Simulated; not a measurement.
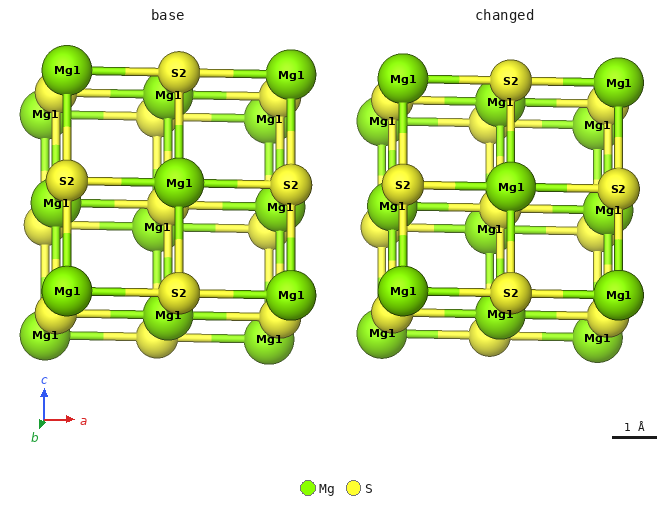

Left: a symmetric starting cell of MgS. Right: the same structure after one change, at the same scale. The picture is a ball-and-stick view of the conventional cell (4 times the calculation's cell), seen from a free direction. Lengths and directions refer to the drawn axes.

Theory: DFT LDA, scalar-relativistic, plane waves, PAW. Set-up: plane-wave cutoff 420 eV; k-point mesh 8 × 8 × 8; occupations gaussian; smearing width 0.02 eV; no spin polarisation.

Question: What was changed?

Answer: All lengths are scaled by −3.7 % (volume −10.8 %), the atoms keeping their fractional coordinates. No relaxation follows. The starting cell wasn't computed here and needn't be at equilibrium, so pressure and forces aren't due to the change alone.

Question: And its effect?

Answer: The pressure is 6.9 GPa (not all of it need come from the change, since the unchanged cell can be under pressure at this level too). All forces vanish by symmetry. Some distances before and after: Mg–S 2.602 → 2.504 Å. The space group stays Fm-3m (No. 225).

Timing: the LDA single point behind this (2 atoms in its input) needed 0.76 s of wall time on one thread (processor not recorded). The program was a development build.
